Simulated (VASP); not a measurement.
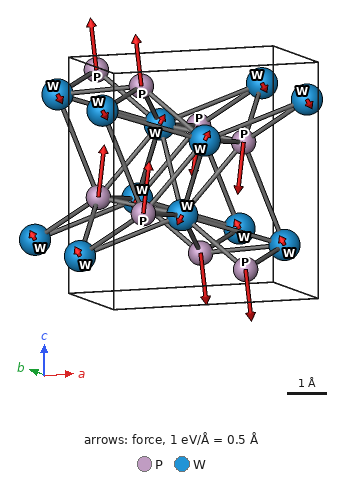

Starting geometry of solid PW (set up in Pnma) with the computed forces as red arrows. A ball-and-stick model of the cell of the calculation, repeated 1 × 2 × 1 with one cell outlined, seen slightly off an axis.

The run lets cell and atoms move.

These are results of Kohn-Sham DFT of a periodic cell, LDA, VASP PAW LDA potentials, recommended in VASP 6.6.1, not measurements.

Input
```
ALGO = Normal
EDIFF = 1E-6
EDIFFG = -0.01
ENCUT = 600
GGA = CA
IBRION = 2
ISIF = 3
ISMEAR = 1
KPAR = 4
LASPH = T
LCHARG = F
LREAL = F
LWAVE = F
NELM = 80
NSW = 90
PREC = Accurate
SIGMA = 0.1
```

Command:
```bash
cat potpaw_LDA.64/P/POTCAR potpaw_LDA.64/W_sv/POTCAR > POTCAR
mpirun -np 4 vasp_std > vasp.out
```

**Is this structure relaxed? If not, where do the atoms go?**

It isn't relaxed: the largest force vector, on P atoms, is 2.81 eV/Å. The atoms end up moving mostly along the starting forces (cosine between the two patterns 0.92). The largest moves relative to the cell, 0.35 Å, are those of P atoms. By element the largest moves are P 0.35 Å, W 0.11 Å. Cell: a 5.717 → 5.666 Å (−0.9 %), b 3.238 → 3.217 Å (−0.7 %), c 6.219 → 6.197 Å (−0.3 %). Volume −1.9 %. Some distances before and after: P–W 2.994 → 2.525 Å, P–P 3.175 → 2.739 Å, W–W 2.713 → 2.838 Å, P–W 2.357 → 2.479 Å. Bond angles that change, for instance: W–P–W 137.6° → 122.8°, W–P–W 114.0° → 123.3°, W–P–W 65.5° → 72.3°. The space group stays Pnma (No. 62). The energy falls by 2.410 eV per cell of the calculation in 22 geometry steps. The largest force component goes from 2.8 to 0.0058 eV/Å. Pressure: 12.51 GPa at the start and −0.01 GPa at the end. At step 1 the optimiser overshot: the energy rose above the start, and later steps came back.

Timing: the LDA cell relaxation behind this (8 atoms in its input) needed 23 min on 4 MPI ranks of AMD EPYC 9R45 (Zen 5). The host was shared with other jobs, which can slow a run.
